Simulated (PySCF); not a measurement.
**Run report: Mo, band-structure run (part 2 of 2)**

Mo (Im-3m, 1 atom in the cell); Kohn-Sham DFT of a periodic cell in Gaussian orbitals, LDA, DZVP-MOLOPT-SR/GTH-PBE, no spin polarisation (PySCF 2.14.0); 4×4×4 k-mesh, fermi-dirac of 0.05 eV. The structure derives from a Materials Project entry. It belongs to a series of runs on one base structure; here: functional = LDA.

Geometry of the input (Å; fractional positions):
```
-1.5838  1.5838  1.5838
1.5838  -1.5838  1.5838
1.5838  1.5838  -1.5838
Mo 0.0000  0.0000  0.0000
```

### The program's output, continued
```
******** PBC SCF flags ********
N kpts (BZ) = 64
N kpts (IBZ) = 64
Exchange divergence treatment (exxdiv) = ewald
    madelung (= occupied orbital energy shift) = 0.1519911368081383
    Total energy shift due to Ewald probe charge = -1/2 * Nelec*madelung = -1.06393795766
DF object = <pyscf.pbc.df.fft.FFTDF object>
XC functionals = LDA_X,LDA_C_PW
small_rho_cutoff = 0
Uniform grid, mesh = [23 23 23]
Set gradient conv threshold to 0.000316228
nelec by numeric integration = 14.000007293075463
init E= -67.7160207503833
    sigma = 0.00183747  Optimized mu = 0.858463771834  entropy = 0.0708798071321
nelec by numeric integration = 13.999999999999982
    Total E(T) = -67.9462728973671  Free energy = -67.9464031368863  E0 = -67.9463380171267
cycle= 1 E= -67.9462728973671  delta_E= -0.23  |g|= 5.07  |ddm|= 31.1
    sigma = 0.00183747  Optimized mu = 0.676724723267  entropy = 0.000576123382722
nelec by numeric integration = 14.000000000000002
    Total E(T) = -67.9944898331275  Free energy = -67.9944908917369  E0 = -67.9944903624322
cycle= 2 E= -67.9944898331275  delta_E= -0.0482  |g|= 3.98  |ddm|= 34.4
    sigma = 0.00183747  Optimized mu = 0.767404494381  entropy = 0.000844021584254
nelec by numeric integration = 13.999999999999991
    Total E(T) = -68.135022349884  Free energy = -68.1350239007484  E0 = -68.1350231253162
cycle= 3 E= -68.135022349884  delta_E= -0.141  |g|= 0.0738  |ddm|= 15.4
    sigma = 0.00183747  Optimized mu = 0.764870788829  entropy = 0.000840342622502
nelec by numeric integration = 13.999999999999991
    Total E(T) = -68.1350614065085  Free energy = -68.1350629506129  E0 = -68.1350621785607
cycle= 4 E= -68.1350614065085  delta_E= -3.91e-05  |g|= 0.00331  |ddm|= 0.273
    sigma = 0.00183747  Optimized mu = 0.764787456384  entropy = 0.000838673456106
nelec by numeric integration = 13.999999999999993
    Total E(T) = -68.1350615140237  Free energy = -68.135063055061  E0 = -68.1350622845423
cycle= 5 E= -68.1350615140237  delta_E= -1.08e-07  |g|= 5.82e-05  |ddm|= 0.0122
    sigma = 0.00183747  Optimized mu = 0.764786020999  entropy = 0.000838652427427
nelec by numeric integration = 13.999999999999995
    Total E(T) = -68.135061514092  Free energy = -68.1350630550907  E0 = -68.1350622845913
cycle= 6 E= -68.135061514092  delta_E= -6.83e-11  |g|= 2.48e-07  |ddm|= 0.000216
    sigma = 0.00183747  Optimized mu = 0.764786010226  entropy = 0.000838652262136
```

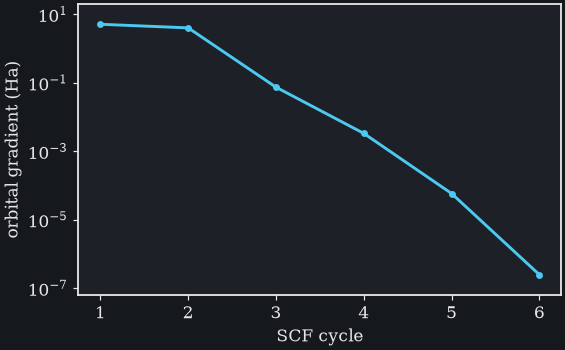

**Figure 1.** Convergence of the self-consistent field: orbital gradient against the SCF cycle. The residual falls at every step.

```
nelec by numeric integration = 13.999999999999991
    Total E(T) = -68.1350615140923  Free energy = -68.1350630550906  E0 = -68.1350622845914
Extra cycle  E= -68.1350615140923  delta_E= -2.84e-13  |g|= 2.1e-07  |ddm|= 1.75e-06
converged SCF energy = -68.1350615140923
ASE energy = -1854.04946036 eV
levels (eV)
k  0.0000  0.0000  0.0000   -41.561 -13.785 -13.785 -13.785 13.681 19.616 19.616 19.616 22.604 22.604 38.744 38.744
k  0.0000 -0.0000  0.2500   -41.441 -14.488 -14.007 -13.790 15.648 18.490 19.388 22.020 22.077 22.754 38.010 38.108
k  0.0000 -0.0000  0.5000   -41.319 -15.146 -14.220 -13.796 15.647 17.593 22.542 22.623 23.233 25.713 32.445 35.139
k -0.0000  0.0000  0.7500   -41.441 -14.488 -14.007 -13.790 15.648 18.490 19.388 22.020 22.077 22.754 38.010 38.108
k  0.0000  0.2500 -0.0000   -41.441 -14.488 -14.007 -13.790 15.648 18.490 19.388 22.020 22.077 22.754 38.010 38.108
k  0.0000  0.2500  0.2500   -41.319 -14.900 -14.362 -13.929 16.981 18.000 19.214 22.256 23.396 27.172 33.467 35.120
k -0.0000  0.2500  0.5000   -41.319 -14.900 -14.362 -13.929 16.981 18.000 19.214 22.256 23.396 27.172 33.467 35.120
k -0.0000  0.2500  0.7500   -41.441 -14.488 -14.007 -13.790 15.648 18.490 19.388 22.020 22.077 22.754 38.010 38.108
k  0.0000  0.5000 -0.0000   -41.319 -15.146 -14.220 -13.796 15.647 17.593 22.542 22.623 23.233 25.713 32.445 35.139
k -0.0000  0.5000  0.2500   -41.319 -14.900 -14.362 -13.929 16.981 18.000 19.214 22.256 23.396 27.172 33.467 35.120
k  0.0000  0.5000  0.5000   -41.319 -15.146 -14.220 -13.796 15.647 17.593 22.542 22.623 23.233 25.713 32.445 35.139
k  0.0000  0.5000  0.7500   -41.319 -14.900 -14.362 -13.929 16.981 18.000 19.214 22.256 23.396 27.172 33.467 35.120
k -0.0000  0.7500  0.0000   -41.441 -14.488 -14.007 -13.790 15.648 18.490 19.388 22.020 22.077 22.754 38.010 38.108
k  0.0000  0.7500  0.2500   -41.441 -14.488 -14.007 -13.790 15.648 18.490 19.388 22.020 22.077 22.754 38.010 38.108
k  0.0000  0.7500  0.5000   -41.319 -14.900 -14.362 -13.929 16.981 18.000 19.214 22.256 23.396 27.172 33.467 35.120
k -0.0000  0.7500  0.7500   -41.319 -14.900 -14.362 -13.929 16.981 18.000 19.214 22.256 23.396 27.172 33.467 35.120
k  0.2500 -0.0000  0.0000   -41.441 -14.488 -14.007 -13.790 15.648 18.490 19.388 22.020 22.077 22.754 38.010 38.108
k  0.2500  0.0000  0.2500   -41.319 -14.900 -14.362 -13.929 16.981 18.000 19.214 22.256 23.396 27.172 33.467 35.120
k  0.2500  0.0000  0.5000   -41.319 -14.900 -14.362 -13.929 16.981 18.000 19.214 22.256 23.396 27.172 33.467 35.120
k  0.2500 -0.0000  0.7500   -41.441 -14.488 -14.007 -13.790 15.648 18.490 19.388 22.020 22.077 22.754 38.010 38.108
k  0.2500  0.2500 -0.0000   -41.319 -14.900 -14.362 -13.929 16.981 18.000 19.214 22.256 23.396 27.172 33.467 35.120
k  0.2500  0.2500  0.2500   -41.301 -14.475 -14.475 -14.475 18.341 18.341 18.341 23.338 23.338 30.451 32.784 32.784
k  0.2500  0.2500  0.5000   -41.319 -14.900 -14.362 -13.929 16.981 18.000 19.214 22.256 23.396 27.172 33.467 35.120
k  0.2500  0.2500  0.7500   -41.337 -14.514 -14.247 -14.247 17.158 18.285 20.352 20.352 21.838 24.301 38.633 39.701
k  0.2500  0.5000 -0.0000   -41.319 -14.900 -14.362 -13.929 16.981 18.000 19.214 22.256 23.396 27.172 33.467 35.120
k  0.2500  0.5000  0.2500   -41.319 -14.900 -14.362 -13.929 16.981 18.000 19.214 22.256 23.396 27.172 33.467 35.120
k  0.2500  0.5000  0.5000   -41.232 -14.939 -14.478 -14.273 16.591 17.619 20.202 21.267 25.327 28.565 31.667 35.647
k  0.2500  0.5000  0.7500   -41.232 -14.939 -14.478 -14.273 16.591 17.619 20.202 21.267 25.327 28.565 31.667 35.647
k  0.2500  0.7500  0.0000   -41.441 -14.488 -14.007 -13.790 15.648 18.490 19.388 22.020 22.077 22.754 38.010 38.108
k  0.2500  0.7500  0.2500   -41.337 -14.514 -14.247 -14.247 17.158 18.285 20.352 20.352 21.838 24.301 38.633 39.701
k  0.2500  0.7500  0.5000   -41.232 -14.939 -14.478 -14.273 16.591 17.619 20.202 21.267 25.327 28.565 31.667 35.647
k  0.2500  0.7500  0.7500   -41.337 -14.514 -14.247 -14.247 17.158 18.285 20.352 20.352 21.838 24.301 38.633 39.701
k  0.5000 -0.0000  0.0000   -41.319 -15.146 -14.220 -13.796 15.647 17.593 22.542 22.623 23.233 25.713 32.445 35.139
k  0.5000 -0.0000  0.2500   -41.319 -14.900 -14.362 -13.929 16.981 18.000 19.214 22.256 23.396 27.172 33.467 35.120
k  0.5000  0.0000  0.5000   -41.319 -15.146 -14.220 -13.796 15.647 17.593 22.542 22.623 23.233 25.713 32.445 35.139
k  0.5000  0.0000  0.7500   -41.319 -14.900 -14.362 -13.929 16.981 18.000 19.214 22.256 23.396 27.172 33.467 35.120
k  0.5000  0.2500  0.0000   -41.319 -14.900 -14.362 -13.929 16.981 18.000 19.214 22.256 23.396 27.172 33.467 35.120
k  0.5000  0.2500  0.2500   -41.319 -14.900 -14.362 -13.929 16.981 18.000 19.214 22.256 23.396 27.172 33.467 35.120
k  0.5000  0.2500  0.5000   -41.232 -14.939 -14.478 -14.273 16.591 17.619 20.202 21.267 25.327 28.565 31.667 35.647
k  0.5000  0.2500  0.7500   -41.232 -14.939 -14.478 -14.273 16.591 17.619 20.202 21.267 25.327 28.565 31.667 35.647
Mulliken charges [-0.]
nelec by numeric integration = 13.999999999999991
k  0.0000  0.0000  0.0000    -41.561  -13.785  -13.785  -13.785   13.681   19.616   19.616   19.616   22.604   22.604   38.744   38.744   38.744
k  0.0625 -0.0625  0.0625    -41.543  -13.861  -13.820  -13.820   14.020   19.596   19.596   19.766   22.158   22.759   38.624   39.393   39.393
k  0.1250 -0.1250  0.1250    -41.493  -14.057  -13.918  -13.918   14.947   19.612   19.612   20.209   21.036   23.168   38.633   40.991   40.991
k  0.1875 -0.1875  0.1875    -41.420  -14.300  -14.068  -14.068   16.177   19.644   19.819   19.819   20.917   23.688   39.030   41.218   42.001
k  0.2500 -0.2500  0.2500    -41.337  -14.514  -14.247  -14.247   17.158   18.285   20.352   20.352   21.838   24.301   38.633   39.701   40.361
k  0.3125 -0.3125  0.3125    -41.259  -14.653  -14.428  -14.428   17.128   17.245   21.279   21.279   22.882   25.429   37.399   37.399   38.336
k  0.3750 -0.3750  0.3750    -41.196  -14.714  -14.583  -14.583   16.259   16.562   22.587   22.587   23.899   27.289   34.359   34.359   39.610
k  0.4375 -0.4375  0.4375    -41.157  -14.726  -14.688  -14.688   15.723   15.833   24.093   24.093   24.672   29.403   31.773   31.773   41.157
k  0.5000 -0.5000  0.5000    -41.143  -14.725  -14.725  -14.725   15.542   15.542   24.967   24.967   24.967   30.545   30.545   30.545   41.828
k  0.4000 -0.4000  0.5000    -41.160  -14.766  -14.678  -14.640   15.801   15.888   23.556   23.810   25.034   30.280   30.834   31.965   41.380
k  0.3000 -0.3000  0.5000    -41.204  -14.874  -14.555  -14.415   16.390   16.894   21.251   21.882   25.213   29.339   31.391   34.424   40.053
k  0.2000 -0.2000  0.5000    -41.259  -15.004  -14.399  -14.128   16.552   18.474   19.298   21.128   25.443   27.614   31.918   36.801   38.101
k  0.1000 -0.1000  0.5000    -41.302  -15.107  -14.270  -13.889   15.972   18.031   20.505   21.960   25.361   25.637   32.300   36.101   38.701
k  0.0000  0.0000  0.5000    -41.319  -15.146  -14.220  -13.796   15.647   17.593   22.542   22.623   23.233   25.713   32.445   35.139   39.493
k  0.0000  0.0000  0.4000    -41.343  -15.023  -14.180  -13.795   15.792   17.752   21.339   22.657   23.108   24.803   33.911   35.744   40.863
k  0.0000  0.0000  0.3000    -41.404  -14.696  -14.073  -13.792   15.901   18.194   19.757   22.256   22.861   22.946   36.870   37.216   44.285
k  0.0000  0.0000  0.2000    -41.479  -14.276  -13.939  -13.789   15.154   18.808   19.358   21.198   22.002   22.678   38.632   38.845   41.804
k  0.0000  0.0000  0.1000    -41.538  -13.924  -13.828  -13.786   14.108   19.376   19.564   20.025   22.288   22.612   38.933   38.999   39.580
k  0.0000  0.0000  0.0000    -41.561  -13.785  -13.785  -13.785   13.681   19.616   19.616   19.616   22.604   22.604   38.744   38.744   38.744
k  0.0312  0.0312  0.0312    -41.547  -13.875  -13.795  -13.795   13.935   19.506   19.506   19.902   22.507   22.507   38.999   38.999   39.008
k  0.0625  0.0625  0.0625    -41.510  -14.112  -13.824  -13.824   14.634   19.167   19.167   20.770   22.376   22.376   39.259   39.259   39.799
k  0.0938  0.0938  0.0938    -41.458  -14.413  -13.877  -13.877   15.622   18.668   18.668   22.219   22.414   22.414   38.804   38.804   41.117
k  0.1250  0.1250  0.1250    -41.402  -14.682  -13.957  -13.957   16.729   18.197   18.197   22.617   22.617   24.166   37.709   37.709   40.295
k  0.1562  0.1562  0.1562    -41.354  -14.841  -14.064  -14.064   17.787   17.905   17.905   22.885   22.885   26.393   36.192   36.377   36.377
k  0.1875  0.1875  0.1875    -41.321  -14.851  -14.194  -14.194   17.856   17.856   18.573   23.126   23.126   28.580   33.068   35.058   35.058
k  0.2188  0.2188  0.2188    -41.304  -14.714  -14.336  -14.336   18.030   18.030   18.786   23.284   23.284   30.297   31.556   33.848   33.848
k  0.2500  0.2500  0.2500    -41.301  -14.475  -14.475  -14.475   18.341   18.341   18.341   23.338   23.338   30.451   32.784   32.784   32.784
k  0.2812  0.1562  0.2812    -41.301  -14.596  -14.596  -14.213   17.626   18.647   18.647   23.284   23.284   30.591   31.948   31.948   35.087
k  0.3125  0.0625  0.3125    -41.297  -14.689  -14.689  -14.017   17.161   18.755   18.755   23.151   23.151   30.842   31.493   31.493   38.147
k  0.3438 -0.0312  0.3438    -41.281  -14.746  -14.746  -13.955   17.279   18.482   18.482   23.083   23.083   31.096   31.471   31.471   41.704
k  0.3750 -0.1250  0.3750    -41.253  -14.770  -14.770  -14.046   17.820   17.820   18.109   23.250   23.250   31.338   31.648   31.648   42.264
k  0.4062 -0.2188  0.4062    -41.217  -14.766  -14.766  -14.247   16.987   16.987   19.624   23.663   23.663   31.505   31.641   31.641   41.593
k  0.4375 -0.3125  0.4375    -41.180  -14.749  -14.749  -14.478   16.232   16.232   21.660   24.218   24.218   31.283   31.283   31.441   41.594
k  0.4688 -0.4062  0.4688    -41.153  -14.732  -14.732  -14.658   15.721   15.721   23.820   24.739   24.739   30.785   30.785   30.980   41.761
k  0.5000 -0.5000  0.5000    -41.143  -14.725  -14.725  -14.725   15.542   15.542   24.967   24.967   24.967   30.545   30.545   30.545   41.828
k  0.2500  0.2500  0.2500    -41.301  -14.475  -14.475  -14.475   18.341   18.341   18.341   23.338   23.338   30.451   32.784   32.784   32.784
k  0.1875  0.1875  0.3125    -41.303  -14.733  -14.438  -14.216   17.834   17.860   19.186   23.218   23.323   30.697   30.742   33.766   34.506
k  0.1250  0.1250  0.3750    -41.310  -14.950  -14.349  -13.995   16.847   17.618   20.348   22.952   23.285   28.653   31.381   35.427   36.060
k  0.0625  0.0625  0.4375    -41.316  -15.095  -14.258  -13.848   15.977   17.583   21.693   22.715   23.248   26.744   32.124   35.359   38.448
k  0.0000  0.0000  0.5000    -41.319  -15.146  -14.220  -13.796   15.647   17.593   22.542   22.623   23.233   25.713   32.445   35.139   39.493
```

### Key numbers

```csv
quantity,value
outcome,converged
space group (tolerance 0.01 Å),Im-3m (229)
electrons treated,14
free energy,−1854.0495 eV
total energy,−1854.0495 eV
Fermi energy,20.811 eV
gap on the k-point mesh,none (metallic)
```

### Notes

Points of doubt noted for this run: coarse mesh. The k-point mesh may be coarse for a cell of this size, so the results may not be converged.

Hardware used: 4 threads of Intel Xeon at 2.5 GHz (Skylake/Cascade Lake). The host was shared with other jobs.
